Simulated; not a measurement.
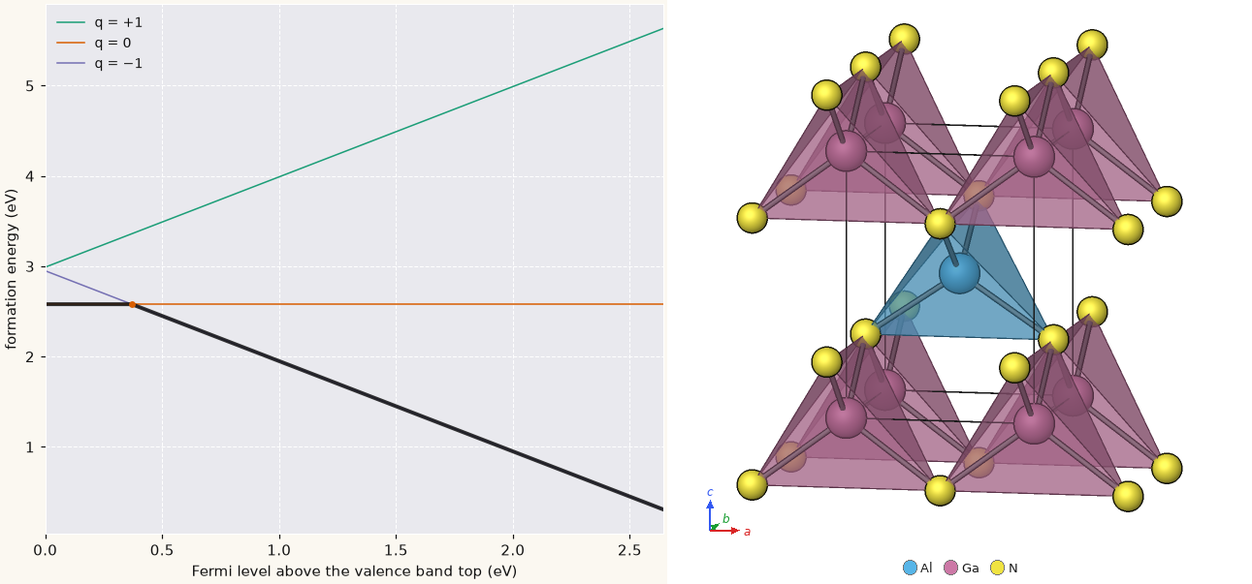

Method: charge states of a point defect in a periodic supercell, each relaxed, energies over the elements' standard states with the Fermi level at the host's valence band top, point-charge and potential alignment terms added, no band filling term, levels over that top; plane waves with PAW datasets; energies extrapolated to zero smearing. Level: PBE, allowed.

- host atoms in supercell: 32
- wave cutoff: 420 eV
- k mesh: 2×2×2
- occupations: Gaussian
- smearing width: 0.01 eV
- k shift: (0.5, 0.5, 0.5) (mesh steps)
- start displacement: 0 Å
- defect kind: substitution
- removed element: Ga
- added element: Zn
- defect place: (0, 0, 0) (fraction of the host cell vector)
- host gap: 2.645 eV
- static dielectric xx yy zz: (9.62, 9.62, 9.67)

Cell as given: a = 3.168 Å, b = 3.168 Å, c = 4.463 Å, α = 90.00°, β = 90.00°, γ = 90.00°; 4 atoms.

Figure. Formation energy of each charge state against the Fermi level for substitution (removed Ga, added Zn) in AlGaN₂. The thick line follows the lowest charge state; the axis spans the host's computed gap. The cell is drawn beside the plot.

The stable charge changes at 0.37 eV (0/−1) above the valence band top. Of the charges run, the lowest is 0 at the valence band top, −1 at mid-gap and −1 at the conduction band bottom, 2.65 eV higher. With the Fermi level at mid-gap the formation energy is 1.6 eV against the elements' standard states.

Limits of the calculation: charged cell in a neutralising background; coarse k mesh; narrow smearing for a metal; potential alignment in doubt; small supercell; symmetry that the supercell leaves at the site kept.

Wall time of the runs with 32 atoms in the input: PBE single point, 12 s on 4 threads of Arm Neoverse N1; PBE relaxation (3 runs), 29 to 75 s each on 4 threads of Arm Neoverse V1. Launch command: `dft run input.yaml --threads 4 --pin off --max-ram 6144MiB --backend cpu --events-out ev --progress --plain --runs-dir out`. This isn't a like-for-like benchmark. The machines were shared, so the times are rough. The program was a development build.
